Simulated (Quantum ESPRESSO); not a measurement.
## Electronic-structure run, with input and output: GaAs (part 1 of 2)

GaAs (F-43m, 2 atoms in the cell), computed with Kohn-Sham DFT of a periodic cell, PBE, PseudoDojo 0.4.1 SR PBE standard, no spin polarisation (Quantum ESPRESSO 7.5).

The structure derives from an entry of the Crystallography Open Database.

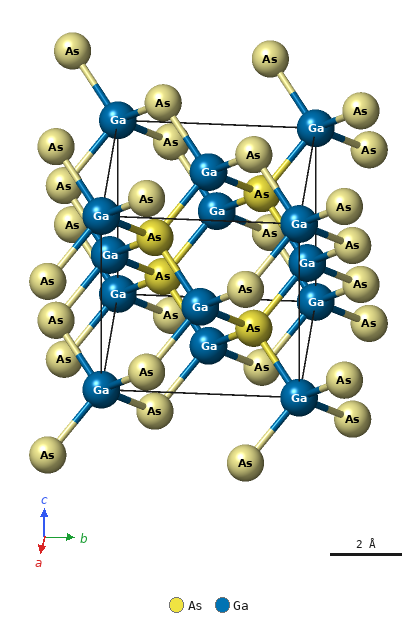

*The input geometry (ball-and-stick view of the cell 4 times as large as that of the calculation, set on its symmetry axes, seen at an oblique angle; neighbours outside the cell are drawn fainter). An atom can appear more than once, as a periodic image.*

Near neighbours in the periodic cell (some may lie outside the picture): As has 4 Ga at 2.45 Å; Ga has 4 As at 2.45 Å.

Input
```
&CONTROL
  calculation = 'scf'
  prefix = 'pwscf'
  outdir = './tmp'
  pseudo_dir = './pseudo'
  tprnfor = .true.
  tstress = .true.
  disk_io = 'low'
/
&SYSTEM
  ibrav = 0
  nat = 2
  ntyp = 2
  ecutwfc = 84
  nbnd = 21
  occupations = 'smearing'
  smearing = 'fd'
  degauss = 0.00367493
/
&ELECTRONS
  conv_thr = 4d-10
  electron_maxstep = 120
  mixing_beta = 0.5
/
ATOMIC_SPECIES
As    74.9216 As.upf
Ga    69.7230 Ga.upf
CELL_PARAMETERS angstrom
   0.0000000000    2.8268500000    2.8268500000
   2.8268500000    0.0000000000    2.8268500000
   2.8268500000    2.8268500000    0.0000000000
ATOMIC_POSITIONS angstrom
As     4.2402750000    4.2402750000    4.2402750000
Ga     0.0000000000    0.0000000000    0.0000000000
K_POINTS automatic
8 8 8 0 0 0
```

File pp_density.in
```
&INPUTPP
  prefix = 'pwscf'
  outdir = './tmp'
  filplot = 'density.dat'
  plot_num = 0
/
&PLOT
  nfile = 1
  filepp(1) = 'density.dat'
  iflag = 3
  output_format = 6
  fileout = 'density.cube'
/
```

File pp_potential.in
```
&INPUTPP
  prefix = 'pwscf'
  outdir = './tmp'
  filplot = 'potential.dat'
  plot_num = 11
/
&PLOT
  nfile = 1
  filepp(1) = 'potential.dat'
  iflag = 3
  output_format = 6
  fileout = 'potential.cube'
/
```

File pp_elf.in
```
&INPUTPP
  prefix = 'pwscf'
  outdir = './tmp'
  filplot = 'elf.dat'
  plot_num = 8
/
&PLOT
  nfile = 1
  filepp(1) = 'elf.dat'
  iflag = 3
  output_format = 6
  fileout = 'elf.cube'
/
```

File bands.in
```
&CONTROL
  calculation = 'bands'
  prefix = 'pwscf'
  outdir = './tmp'
  pseudo_dir = './pseudo'
  disk_io = 'low'
  verbosity = 'high'
/
&SYSTEM
  ibrav = 0
  nat = 2
  ntyp = 2
  ecutwfc = 84
  nbnd = 21
  occupations = 'smearing'
  smearing = 'fd'
  degauss = 0.00367493
/
&ELECTRONS
  conv_thr = 1d-08
  electron_maxstep = 120
  mixing_beta = 0.5
  diago_full_acc = .true.
  startingwfc = 'random'
/
ATOMIC_SPECIES
As    74.9216 As.upf
Ga    69.7230 Ga.upf
CELL_PARAMETERS angstrom
   0.0000000000    2.8268500000    2.8268500000
   2.8268500000    0.0000000000    2.8268500000
   2.8268500000    2.8268500000    0.0000000000
ATOMIC_POSITIONS angstrom
As     4.2402750000    4.2402750000    4.2402750000
Ga     0.0000000000    0.0000000000    0.0000000000
K_POINTS crystal
60
 0.0000000000  0.0000000000  0.0000000000 1
 0.0625000000  0.0000000000  0.0625000000 1
 0.1250000000  0.0000000000  0.1250000000 1
 0.1875000000  0.0000000000  0.1875000000 1
 0.2500000000  0.0000000000  0.2500000000 1
 0.3125000000  0.0000000000  0.3125000000 1
 0.3750000000  0.0000000000  0.3750000000 1
 0.4375000000  0.0000000000  0.4375000000 1
 0.5000000000  0.0000000000  0.5000000000 1
 0.5000000000  0.0625000000  0.5625000000 1
 0.5000000000  0.1250000000  0.6250000000 1
 0.5000000000  0.1875000000  0.6875000000 1
 0.5000000000  0.2500000000  0.7500000000 1
 0.4375000000  0.3125000000  0.7500000000 1
 0.3750000000  0.3750000000  0.7500000000 1
 0.3375000000  0.3375000000  0.6750000000 1
 0.3000000000  0.3000000000  0.6000000000 1
 0.2625000000  0.2625000000  0.5250000000 1
 0.2250000000  0.2250000000  0.4500000000 1
 0.1875000000  0.1875000000  0.3750000000 1
 0.1500000000  0.1500000000  0.3000000000 1
 0.1125000000  0.1125000000  0.2250000000 1
 0.0750000000  0.0750000000  0.1500000000 1
 0.0375000000  0.0375000000  0.0750000000 1
 0.0000000000  0.0000000000  0.0000000000 1
 0.0625000000  0.0625000000  0.0625000000 1
 0.1250000000  0.1250000000  0.1250000000 1
 0.1875000000  0.1875000000  0.1875000000 1
 0.2500000000  0.2500000000  0.2500000000 1
 0.3125000000  0.3125000000  0.3125000000 1
 0.3750000000  0.3750000000  0.3750000000 1
 0.4375000000  0.4375000000  0.4375000000 1
 0.5000000000  0.5000000000  0.5000000000 1
 0.5250000000  0.4500000000  0.5250000000 1
 0.5500000000  0.4000000000  0.5500000000 1
 0.5750000000  0.3500000000  0.5750000000 1
 0.6000000000  0.3000000000  0.6000000000 1
 0.6250000000  0.2500000000  0.6250000000 1
 0.5833333333  0.2500000000  0.6666666667 1
 0.5416666667  0.2500000000  0.7083333333 1
 0.5000000000  0.2500000000  0.7500000000 1
 0.5000000000  0.2857142857  0.7142857143 1
 0.5000000000  0.3214285714  0.6785714286 1
 0.5000000000  0.3571428571  0.6428571429 1
 0.5000000000  0.3928571429  0.6071428571 1
 0.5000000000  0.4285714286  0.5714285714 1
 0.5000000000  0.4642857143  0.5357142857 1
 0.5000000000  0.5000000000  0.5000000000 1
 0.4821428571  0.4821428571  0.5357142857 1
 0.4642857143  0.4642857143  0.5714285714 1
 0.4464285714  0.4464285714  0.6071428571 1
 0.4285714286  0.4285714286  0.6428571429 1
 0.4107142857  0.4107142857  0.6785714286 1
 0.3928571429  0.3928571429  0.7142857143 1
 0.3750000000  0.3750000000  0.7500000000 1
 0.6250000000  0.2500000000  0.6250000000 1
 0.5937500000  0.1875000000  0.5937500000 1
 0.5625000000  0.1250000000  0.5625000000 1
 0.5312500000  0.0625000000  0.5312500000 1
 0.5000000000  0.0000000000  0.5000000000 1
```

Launched with:
```bash
OMP_NUM_THREADS=1 pw.x -in pw.in > pw.out
OMP_NUM_THREADS=1 pp.x -in pp_density.in > pp_density.out
OMP_NUM_THREADS=1 pp.x -in pp_potential.in > pp_potential.out
OMP_NUM_THREADS=1 pp.x -in pp_elf.in > pp_elf.out
OMP_NUM_THREADS=1 pw.x -in bands.in > bands.out
```

The program's output
```
This program is part of the open-source Quantum ESPRESSO suite
     for quantum simulation of materials; please cite
         "P. Giannozzi et al., J. Phys.:Condens. Matter 21 395502 (2009);
         "P. Giannozzi et al., J. Phys.:Condens. Matter 29 465901 (2017);
         "P. Giannozzi et al., J. Chem. Phys. 152 154105 (2020);
          URL
     in publications or presentations arising from this work. More details at

     Message from routine setup:
     using ibrav=0 with symmetry is DISCOURAGED, use correct ibrav instead

     G-vector sticks info
     --------------------
     sticks:   dense  smooth     PW     G-vecs:    dense   smooth      PW
     Sum        1333    1333    379                31775    31775    5029

     Using Slab Decomposition

     bravais-lattice index     =            0
     lattice parameter (alat)  =       7.5547  a.u.
     unit-cell volume          =     304.8842 (a.u.)^3
     number of atoms/cell      =            2
     number of atomic types    =            2
     number of electrons       =        28.00
     number of Kohn-Sham states=           21
     kinetic-energy cutoff     =      84.0000  Ry
     charge density cutoff     =     336.0000  Ry
     scf convergence threshold =      4.0E-10
     mixing beta               =       0.5000
     number of iterations used =            8  plain     mixing
     Exchange-correlation= PBE
                           (   1   4   3   4   0   0   0)

     celldm(1)=   7.554690  celldm(2)=   0.000000  celldm(3)=   0.000000
     celldm(4)=   0.000000  celldm(5)=   0.000000  celldm(6)=   0.000000

     crystal axes: (cart. coord. in units of alat)
               a(1) = (   0.000000   0.707107   0.707107 )
               a(2) = (   0.707107   0.000000   0.707107 )
               a(3) = (   0.707107   0.707107   0.000000 )

     reciprocal axes: (cart. coord. in units 2 pi/alat)
               b(1) = ( -0.707107  0.707107  0.707107 )
               b(2) = (  0.707107 -0.707107  0.707107 )
               b(3) = (  0.707107  0.707107 -0.707107 )

     PseudoPot. # 1 for As read from file:
     As.upf
     Pseudo is Norm-conserving + core correction, Zval = 15.0
     Generated using ONCVPSP code by D. R. Hamann
     Using radial grid of 1358 points,  6 beta functions with:
                l(1) =   0
                l(2) =   0
                l(3) =   1
                l(4) =   1
                l(5) =   2
                l(6) =   2

     PseudoPot. # 2 for Ga read from file:
     Ga.upf
     Pseudo is Norm-conserving + core correction, Zval = 13.0
     Generated using ONCVPSP code by D. R. Hamann
     Using radial grid of 1902 points,  6 beta functions with:
                l(1) =   0
                l(2) =   0
                l(3) =   1
                l(4) =   1
                l(5) =   2
                l(6) =   2

     atomic species   valence    mass     pseudopotential
     As               15.00    74.92160     As( 1.00)
     Ga               13.00    69.72300     Ga( 1.00)

     24 Sym. Ops. (no inversion) found

   Cartesian axes

     site n.     atom                  positions (alat units)
         1        As     tau(   1) = (   1.0606602   1.0606602   1.0606602  )
         2        Ga     tau(   2) = (   0.0000000   0.0000000   0.0000000  )

     number of k points=    29  Fermi-Dirac smearing, width (Ry)=  0.0037
                       cart. coord. in units 2pi/alat
        k(    1) = (   0.0000000   0.0000000   0.0000000), wk =   0.0039062
        k(    2) = (   0.0883883   0.0883883  -0.0883883), wk =   0.0312500
        k(    3) = (   0.1767767   0.1767767  -0.1767767), wk =   0.0312500
        k(    4) = (   0.2651650   0.2651650  -0.2651650), wk =   0.0312500
        k(    5) = (  -0.3535534  -0.3535534   0.3535534), wk =   0.0156250
        k(    6) = (   0.1767767   0.0000000   0.0000000), wk =   0.0234375
        k(    7) = (   0.2651650   0.0883883  -0.0883883), wk =   0.0937500
        k(    8) = (   0.3535534   0.1767767  -0.1767767), wk =   0.0937500
        k(    9) = (  -0.2651650  -0.4419417   0.4419417), wk =   0.0937500
        k(   10) = (  -0.1767767  -0.3535534   0.3535534), wk =   0.0937500
        k(   11) = (  -0.0883883  -0.2651650   0.2651650), wk =   0.0937500
        k(   12) = (   0.0000000  -0.1767767   0.1767767), wk =   0.0468750
        k(   13) = (   0.3535534   0.0000000   0.0000000), wk =   0.0234375
        k(   14) = (   0.4419417   0.0883883  -0.0883883), wk =   0.0937500
        k(   15) = (  -0.1767767  -0.5303301   0.5303301), wk =   0.0937500
        k(   16) = (  -0.0883883  -0.4419417   0.4419417), wk =   0.0937500
        k(   17) = (   0.0000000  -0.3535534   0.3535534), wk =   0.0468750
        k(   18) = (   0.5303301  -0.0000000   0.0000000), wk =   0.0234375
        k(   19) = (  -0.0883883  -0.6187184   0.6187184), wk =   0.0937500
        k(   20) = (   0.0000000  -0.5303301   0.5303301), wk =   0.0468750
        k(   21) = (  -0.7071068   0.0000000   0.0000000), wk =   0.0117188
        k(   22) = (   0.3535534   0.1767767   0.0000000), wk =   0.0937500
        k(   23) = (  -0.2651650  -0.4419417   0.6187184), wk =   0.1875000
        k(   24) = (  -0.1767767  -0.3535534   0.5303301), wk =   0.0937500
        k(   25) = (  -0.1767767  -0.5303301   0.7071068), wk =   0.0937500
        k(   26) = (  -0.0883883  -0.4419417   0.6187184), wk =   0.1875000
        k(   27) = (   0.0000000  -0.3535534   0.5303301), wk =   0.0937500
        k(   28) = (  -0.7071068   0.1767767  -0.0000000), wk =   0.0468750
        k(   29) = (  -0.7071068   0.3535534   0.0000000), wk =   0.0234375

     Dense  grid:    31775 G-vectors     FFT dimensions: (  45,  45,  45)

     Initial potential from superposition of free atoms

     starting charge      27.9971, renormalised to      28.0000
     Starting wfcs are   18 randomized atomic wfcs +    3 random wfcs

     Self-consistent Calculation

     iteration #  1     ecut=    84.00 Ry     beta= 0.50
     Davidson diagonalization with overlap
     ethr =  1.00E-02,  avg # of iterations =  5.3

     Threshold (ethr) on eigenvalues was too large:
     Diagonalizing with lowered threshold

     Davidson diagonalization with overlap
     ethr =  1.72E-04,  avg # of iterations =  3.2

     total energy              =    -365.12280443 Ry
     estimated scf accuracy    <       0.04829583 Ry

     iteration #  2     ecut=    84.00 Ry     beta= 0.50
     Davidson diagonalization with overlap
     ethr =  1.72E-04,  avg # of iterations =  2.0

     total energy              =    -365.12865690 Ry
     estimated scf accuracy    <       0.00558330 Ry

     iteration #  3     ecut=    84.00 Ry     beta= 0.50
     Davidson diagonalization with overlap
     ethr =  1.99E-05,  avg # of iterations =  2.9

     total energy              =    -365.12892041 Ry
     estimated scf accuracy    <       0.00091144 Ry

     iteration #  4     ecut=    84.00 Ry     beta= 0.50
     Davidson diagonalization with overlap
     ethr =  3.26E-06,  avg # of iterations =  3.4

     total energy              =    -365.12896933 Ry
     estimated scf accuracy    <       0.00001795 Ry

     iteration #  5     ecut=    84.00 Ry     beta= 0.50
     Davidson diagonalization with overlap
     ethr =  6.41E-08,  avg # of iterations =  2.2

     total energy              =    -365.12897271 Ry
     estimated scf accuracy    <       0.00000096 Ry

     iteration #  6     ecut=    84.00 Ry     beta= 0.50
     Davidson diagonalization with overlap
     ethr =  3.44E-09,  avg # of iterations =  2.1

     total energy              =    -365.12897293 Ry
     estimated scf accuracy    <       0.00000007 Ry

     iteration #  7     ecut=    84.00 Ry     beta= 0.50
     Davidson diagonalization with overlap
     ethr =  2.57E-10,  avg # of iterations =  2.1

     total energy              =    -365.12897296 Ry
     estimated scf accuracy    <          4.9E-09 Ry

     iteration #  8     ecut=    84.00 Ry     beta= 0.50
     Davidson diagonalization with overlap
     ethr =  1.73E-11,  avg # of iterations =  2.0

     total energy              =    -365.12897296 Ry
     estimated scf accuracy    <          7.6E-10 Ry

     iteration #  9     ecut=    84.00 Ry     beta= 0.50
     Davidson diagonalization with overlap
     ethr =  2.72E-12,  avg # of iterations =  2.1

     End of self-consistent calculation

          k = 0.0000 0.0000 0.0000 (  3839 PWs)   bands (ev):
```

The PBE band structure behind this (2 atoms in its input) took 2.2 min of wall time on one thread of Arm Neoverse V1. The host was shared with other jobs, which can slow a run.
